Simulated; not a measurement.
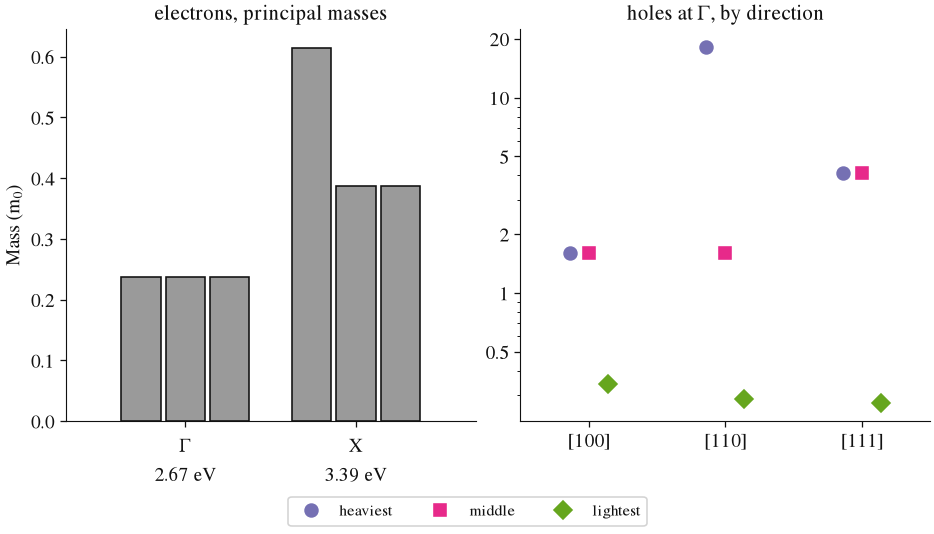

Effective masses at the band extrema of antifluorite-type Na2Te, space group Fm-3m, 3 atoms in the primitive cell, in a cell relaxed beforehand (cubic a = 7.278 Å), in units of the free-electron mass, from finite differences of the levels. Left, the three principal masses of each conduction valley, with its energy above the valence top; right, the masses of the bands that meet at the valence top.

Method: r2SCAN, built-in PAW set, no spin polarisation, no spin-orbit coupling, 6×6×6 k mesh, 500 eV cutoff.

### What are the masses of the lowest valley?

It lies at Γ, 2.67 eV above the valence top, and is isotropic with m* = 0.238.

### How do the hole masses depend on direction?

Along [100] 1.61, 1.61 and 0.343; along [110] 18.1, 1.61 and 0.287; along [111] 4.1, 4.1 and 0.272.

| valley | energy (eV) | valleys | m1 | m2 | m3 |
| --- | --- | --- | --- | --- | --- |
| Γ | 2.67 | 1 | 0.238 | 0.238 | 0.238 |
| X | 3.39 | 3 | 0.614 | 0.387 | 0.387 |

Spin-orbit coupling is left out, which matters for Te. The PAW data sets were made with another functional. LDA, GGA and most meta-GGA functionals understate gaps. Without spin-orbit coupling the bands that meet at the top aren't the heavy and light holes of experiment. An understated gap makes light masses too light.

Time and hardware: the run behind this (3 atoms in its input, 2 SCF iterations) took 6.9 s of wall time on one thread of Intel Xeon Platinum 8488C (Sapphire Rapids), with a peak memory of 0.56 GiB. The command was `dft run input.yaml --threads 1 --pin off --max-ram 3072MiB --backend cpu --events-out ev --progress --plain --runs-dir out`. The host was shared, and the program was a development build.
